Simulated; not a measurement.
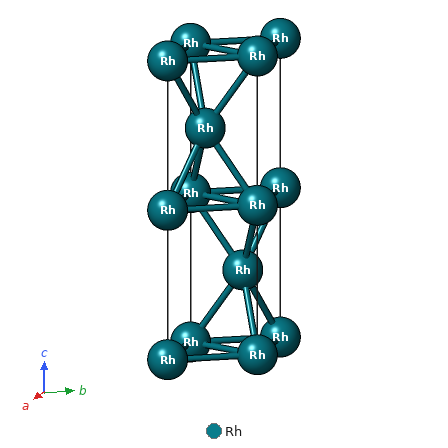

System: Rh, space group P6_3/mmc (No. 194). The picture shows the cell.

Structure:
```xyz
4
Lattice="2.6888 0.0000 0.0000 -1.3444 2.3286 0.0000 0.0000 0.0000 8.7774" Properties=species:S:1:pos:R:3 pbc="T T T"
Rh    0.0000    0.0000    0.0000
Rh    0.0000    1.5524    2.1944
Rh    0.0000    0.0000    4.3887
Rh    1.3444    0.7762    6.5831
```

Method: deformation of a crystal at fixed volume, lengths along the axis scaled against those across it, fractional coordinates fixed, by plane-wave density functional theory with PAW datasets, free energies less that of the undisturbed cell, pressure positive in compression; scalar-relativistic. Level: r2SCAN, no spin polarisation.

- wave cutoff: 500 eV
- k mesh: 24×24×6
- occupations: Gaussian
- smearing width: 0.15 eV
- k shift: (0, 0, 0) (mesh steps)
- start: relaxed
- path: axial
- axis direction: (0, 0, 1) (Cartesian unit vector)

Describe the result: the energy change and pressure against relative axial ratio. The relative axial ratio takes the values 0.85, 0.92, 0.96, 1.00, 1.05, 1.10, 1.20.

The energy change is 228 meV/atom at relative axial ratio 0.85 and 332 meV/atom at 1.20; the lowest computed point is at relative axial ratio 1.00 (0 meV/atom), in a single well. The pressure goes from 8.5 GPa at relative axial ratio 0.85 to 12.9 GPa at 1.20, not monotonically, with a low of 0.1 GPa at 1.00.

| axial ratio relative to the start | energy change (meV/atom) | pressure (GPa) |
| --- | --- | --- |
| 0.85 | 228 | 8.5 |
| 0.92 | 65 | 2.5 |
| 0.96 | 16 | 0.7 |
| 1.00 | 0 | 0.1 |
| 1.05 | 24 | 0.9 |
| 1.10 | 92 | 3.5 |
| 1.20 | 332 | 12.9 |

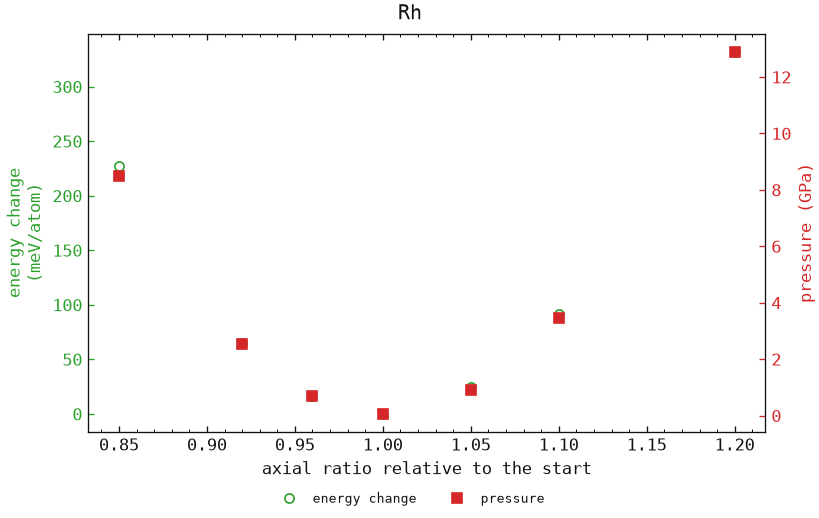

Caveats: the atomic fractions, and in a volume scan the shape, are frozen while scaling, which makes layered, chain and framework solids too stiff.

Cost: 7 of the runs behind this (r2SCAN single point; inputs of 4 atoms) took 40 to 56 s of wall time each (median 44 s), on one thread of Intel Xeon at 2.7 GHz. Launch command: `dft run input.yaml --threads 1 --pin off --max-ram 2560MiB --backend cpu --events-out ev --progress --plain --runs-dir out`. The hosts were shared, and the program was a development build.
